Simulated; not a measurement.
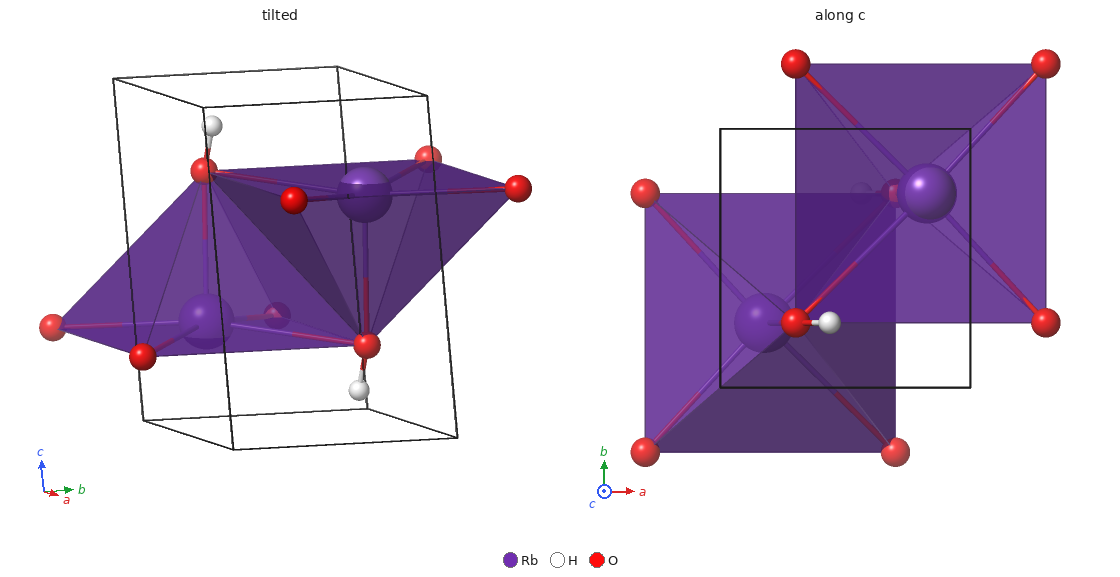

We look at a polyhedral model of the crystal slightly off an axis and along the c axis. Thin lines show the conventional unit cell, with boundary atoms drawn in all their periodic places. Some neighbours outside the box are added.

RbHO, space group P2_1/m (No. 11), a = 4.400 Å, b = 4.425 Å, c = 6.315 Å, α = 90.00°, β = 103.62°, γ = 90.00°. The cell started as a structure listed in the Materials Project. The cell was then strained or its atoms displaced on purpose. It was run through an electronic-structure code as a DFT input.

This one geometry was computed with an electronic-structure code (DFT, plane waves, PAW) at three levels of theory: r2SCAN, PBE and HSE06. It was relaxed with r2SCAN and then strained.

How does the band gap change with the level of theory?

PBE: a gap of 2.88 eV, indirect; r2SCAN: a gap of 3.43 eV, indirect; HSE06: a gap of 4.44 eV, indirect.

Collect the results in a table.

| level | cutoff (eV) | k-mesh of the run's cell | gap (eV) | pressure (GPa) |
| --- | --- | --- | --- | --- |
| r2SCAN | 500 | 6×6×4 | 3.43 | -2.1 |
| PBE | 420 | 6×6×4 | 2.88 | -0.8 |
| HSE06 | 420 | 4×4×4 | 4.44 | -1.8 |

Gaps are taken on the k-mesh, the band path or extra points of each run.

Wall time of the runs with 6 atoms in the input: PBE single point, 3.7 s; r2SCAN single point, 9.7 s; HSE06 single point, 71 s. They ran on 4 threads of Arm Neoverse V1. Each time covers all that its run computed. The hosts were shared with other jobs. The program was a development build.
